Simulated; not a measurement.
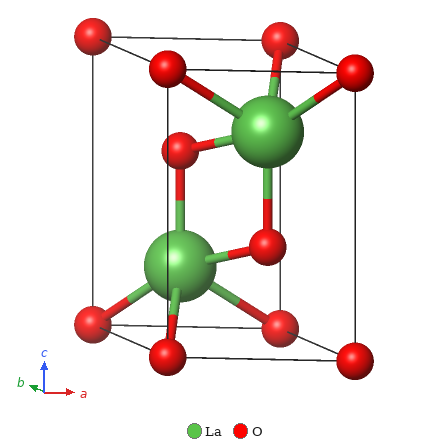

System: La₂O₃, space group P-3m1 (No. 164). The picture shows the cell.

Input file:
```
crystal:
  lattice:
    - [3.930777878, 0.0, 0.0]
    - [-1.965388939, 3.404153499, 0.0]
    - [0.0, 0.0, 6.11195352]
  atoms:
    - { symbol: La, position: [0.3333333333, 0.6666666667, 0.24623568] }
    - { symbol: La, position: [0.6666666667, 0.3333333333, 0.75376432] }
    - { symbol: O, position: [0.0, 0.0, 0.0] }
    - { symbol: O, position: [0.3333333333, 0.6666666667, 0.64589065] }
    - { symbol: O, position: [0.6666666667, 0.3333333333, 0.35410935] }
hamiltonian:
  xc: pbe
  pseudopotentials: { kind: paw }
kpoints:
  mp_grid: { grid: [8, 8, 4] }
scf:
  occupations: { method: fixed }
phonons:
  method: dfpt
  dielectric: true
  rigid_motions: translations
```

Command:
```bash
dft run input.yaml --threads 2 --pin off --max-ram 5632MiB --backend cpu --events-out ev --progress --plain --runs-dir out
```

Calculation: Born effective charges by linear response at the zone centre, in units of the proton charge, Cartesian axes of the given cell; plane-wave DFT, no spin polarisation. Level: PBE.

k mesh 8×8×4; occupations fixed; potentials built-in PAW; wave cutoff 420 eV; density cutoff 1680 eV; program settings xc grid level 2, xc grid task dfpt_response.

Describe the result: the mean Born effective charge of each atom. The cases: La 1; La 2; O 1; O 2; O 3.

La 1 and La 2 share the largest size, 4.09 e, and the charges add up to 0.00 e. La 1 and La 2 are equally anisotropic; for La 1: its diagonal components run from 3.84 to 4.22 e.

| atom | mean Born effective charge (e) | Born charge xx (e) | Born charge zz (e) |
| --- | --- | --- | --- |
| La 1 | 4.09 | 4.222 | 3.840 |
| La 2 | 4.09 | 4.222 | 3.840 |
| O 1 | −2.67 | −2.715 | −2.588 |
| O 2 | −2.76 | −2.864 | −2.546 |
| O 3 | −2.76 | −2.864 | −2.546 |

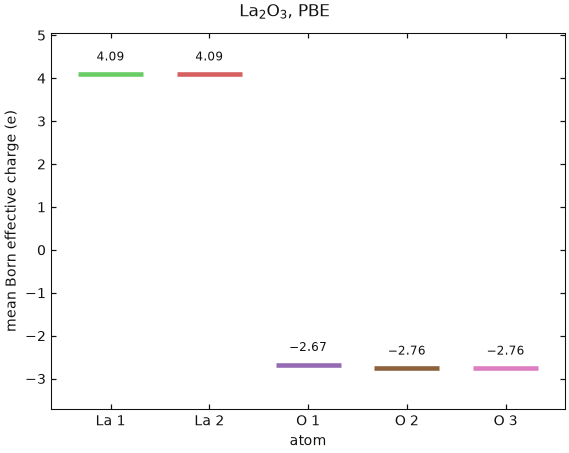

Keep in mind: spin-orbit coupling left out, heavy elements.

The PBE phonon run behind this needed 2.5 min of wall time on 2 threads of Arm Neoverse V2, with a peak memory of 1.1 GiB. The host was shared, and the program was a development build.
